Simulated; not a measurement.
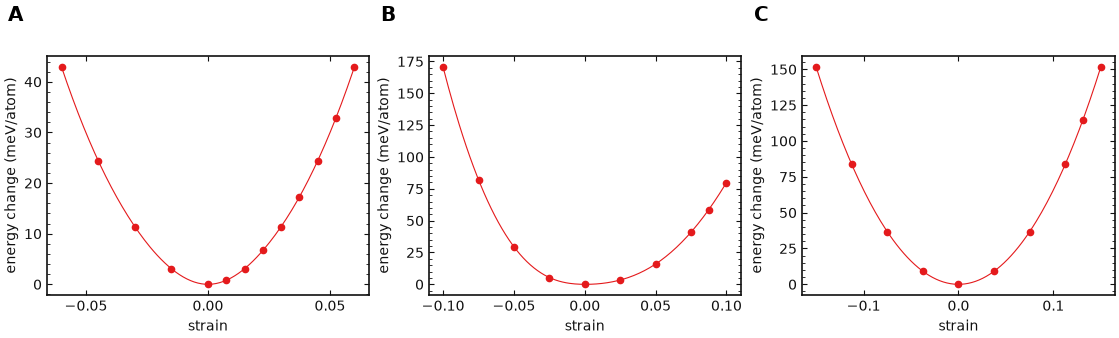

Each panel shows the energy change against strain for one of these solids: Sn, I4/mmm (No. 139), 29.5 Å³/atom, strain pattern [1, -1, 0, 0, 0, 0]; TaRu, Pm-3m (No. 221), 15.5 Å³/atom, strain pattern [0, 1, 0, 0, 0, 0]; TiSi₂, Cmcm (No. 63), 13.9 Å³/atom, strain pattern [0, 0, 0, 0, 1, 0].

Calculation: homogeneous strain of a crystal along one Voigt pattern with engineering shear, fractional coordinates fixed, by plane-wave density functional theory with PAW datasets, free energies less that of the undisturbed cell, pressure positive in compression; scalar-relativistic. Level: PBEsol, no spin polarisation.

**Which panel belongs to which solid?**

A is Sn (energy change from 0.00 meV/atom to 42.92 meV/atom); B is TaRu (energy change from 0 meV/atom to 171 meV/atom); C is TiSi₂ (energy change from 0 meV/atom to 152 meV/atom).

For Sn, limits of the calculation: reference crystal is not relaxed.

Run times: 24 of the runs behind this (PBEsol single point) took 6.8 to 57 s of wall time each (median 12 s), on one thread of various AMD EPYC, Arm Neoverse and Intel Xeon processors. The hosts were shared with other jobs. The program was a development build.
